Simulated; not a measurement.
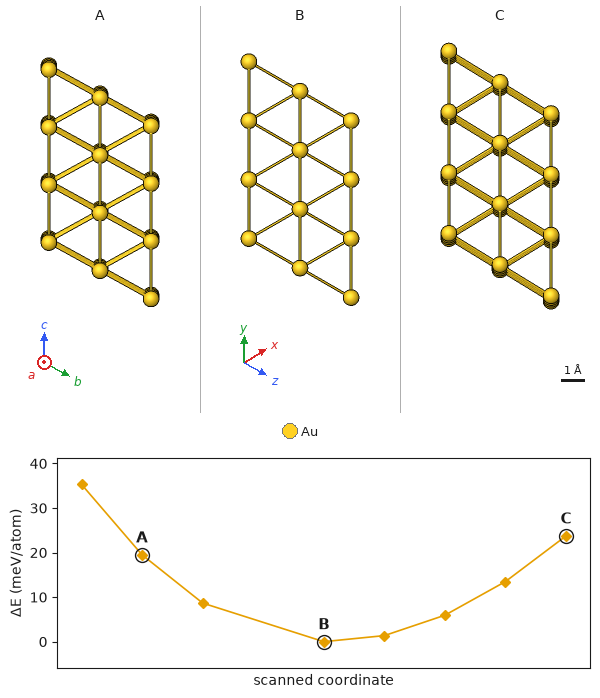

A scan of crystalline Au (Im-3m) along one coordinate. x, y and z are the Cartesian axes of the input. Style: ball-and-stick. Shown: the cell of the calculation, repeated 3 × 2 × 3 with one cell outlined, along the a axis.

Level of theory: DFT r2SCAN, scalar-relativistic, plane waves, PAW. Settings: plane-wave cutoff 500 eV; k-point mesh 26 × 26 × 26; occupations gaussian; smearing width 0.15 eV; no spin polarisation. Energies (free energies at the smearing named) are counted from the relaxed crystal.

**What is being scanned?**

The cell is strained along y alone, with the atoms kept at their fractional coordinates. In the frames the strain is −0.045 (A), 0.00 (B), 0.06 (C). The lowest computed point lies at the strain 0.00 (0.0 meV/atom). The end points stand at 35.3 meV/atom (−0.06) and 23.7 meV/atom (0.06). The distortion takes the space group from Im-3m to I4/mmm. At the strain −0.06 the cell of the drawing goes a 2.837 → 2.781 Å, b 2.837 → 2.781 Å, c 2.837 → 2.781 Å, α 109.5° → 107.8°, β 109.5° → 112.8°, γ 109.5° → 107.8°.

Timing: 8 of the runs behind this (r2SCAN single point) took 21 to 43 s of wall time each (median 40 s), on one thread of Arm Neoverse V1. Launch command: `dft run input.yaml --threads 1 --pin off --max-ram 2560MiB --backend cpu --events-out ev --progress --plain --runs-dir out`. The hosts were shared with other jobs. The program was a development build.
